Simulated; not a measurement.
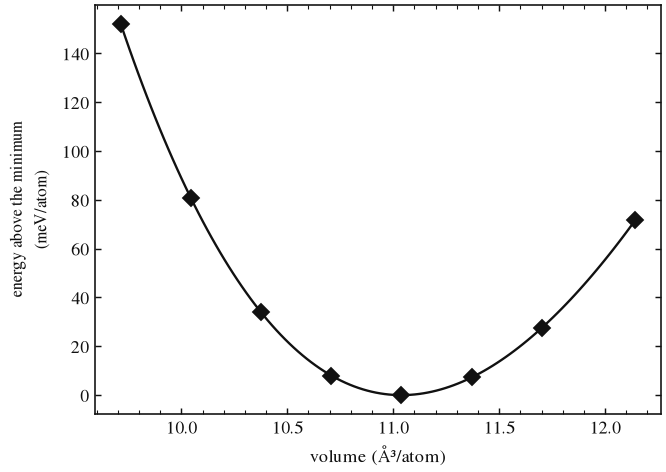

The plot gives the computed energy above the minimum against volume for HfO₂, space group Fm-3m (No. 225).

Starting cell:
```yaml
crystal:
  lattice:
    - [0.00000, 2.54881, 2.54881]
    - [2.54881, 0.00000, 2.54881]
    - [2.54881, 2.54881, 0.00000]
  atoms:
    - { symbol: Hf, position: [0.00000, 0.00000, 0.00000] }
    - { symbol: O, position: [0.25000, 0.25000, 0.25000] }
    - { symbol: O, position: [0.75000, 0.75000, 0.75000] }
```

Method: third-order Birch-Murnaghan fit to density functional energies at scaled volumes of the given relaxed cell, shape and atoms relaxed at each volume (as far as symmetry leaves them free); energies count from the fitted minimum; plane waves with PAW datasets, Γ-centred k mesh. Level: PBE, no spin polarisation.

```tsv
setting	value
wave cutoff	420 eV
k mesh	8×8×8
occupations	Gaussian
smearing width	0.02 eV
```

From this curve and the settings, what does the calculation give for the pressure and gap on the k mesh at the same points?

The pressure falls from 41.11 GPa at volume 9.714 Å³/atom to −19.18 GPa at 12.143 Å³/atom, and changes sign near 11.04 Å³/atom. The gap on the k mesh stays open and runs from 4.049 eV at volume 9.714 Å³/atom to 3.505 eV at 12.143 Å³/atom.

```csv
volume (Å³/atom),pressure (GPa),gap on the k mesh (eV)
9.714,41.11,4.049
10.045,28.27,3.972
10.376,17.32,3.894
10.708,7.98,3.821
11.039,0.00,3.746
11.370,-6.83,3.674
11.701,-12.68,3.601
12.143,-19.18,3.505
```

Wall times with 3 atoms in the input, where recorded: PBE single point (7 runs), 0.67 to 0.92 s each on one thread of Intel Xeon 6975P-C (Granite Rapids); PBE cell relaxation, 1.2 s on 4 threads of AMD EPYC 9R45 (Zen 5). Launch command of the longest: `dft run input.yaml --threads 4 --pin off --max-ram 11264MiB --backend cpu --events-out ev --progress --plain --runs-dir out`. This isn't a like-for-like benchmark. The hosts were shared, and the program was a development build.
